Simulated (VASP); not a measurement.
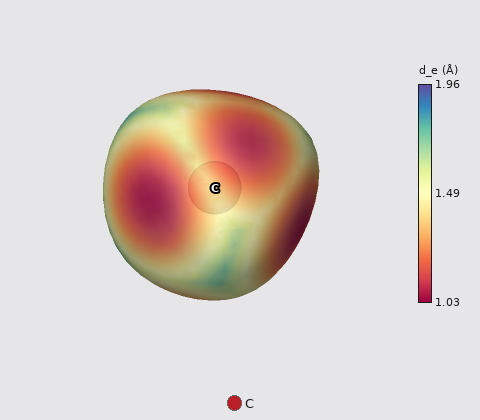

Hirshfeld surface computed for one C atom in MgAl$_{2}$C$_{2}$ (P-3m1), coloured by d_e.

The surface is where the fragment's share of the procrystal density (the sum of the densities of spherically averaged neutral Hartree-Fock atoms) equals one half. d_i and d_e are the distances from the surface to the nearest nucleus inside and outside.

Origin of the cell: an entry of the Crystallography Open Database, as set up for an electronic-structure calculation.

```cif
data_structure
_symmetry_space_group_name_H-M 'P-3m1'
_symmetry_Int_Tables_number 164
_cell_length_a 3.3770
_cell_length_b 3.3770
_cell_length_c 5.8170
_cell_angle_alpha 90.000
_cell_angle_beta 90.000
_cell_angle_gamma 120.000
_cell_volume 57.45
loop_
_atom_site_label
_atom_site_type_symbol
_atom_site_symmetry_multiplicity
_atom_site_Wyckoff_symbol
_atom_site_fract_x
_atom_site_fract_y
_atom_site_fract_z
_atom_site_occupancy
Al1 Al 2 d 0.66667 0.33333 0.62270 1
Mg1 Mg 1 a 0.00000 0.00000 0.00000 1
C1 C 2 d 0.66667 0.33333 0.26540 1
```

### What is the shortest distance from the fragment to an atom outside it?

C–Al, 2.06 Å.

### How is the surface shared among contacts (nearest atom inside ··· nearest atom outside)?

C···Al 63 %, C···Mg 37 %. The surface faces 7 neighbours with more than 2 % of its area each: 4 Al + 3 Mg.

### Give the size and shape of the surface.

It encloses about 6.1 Å³, has an area of about 16 Å² and a globularity of 1.00 (1 for a sphere).

The PBE single point behind this (5 atoms in its input) took 33 s on one MPI rank of Intel Xeon Platinum 8559C (Emerald Rapids). The command was `mpirun -np 1 vasp_std > vasp.out`. The host was shared with other jobs, which can slow a run.
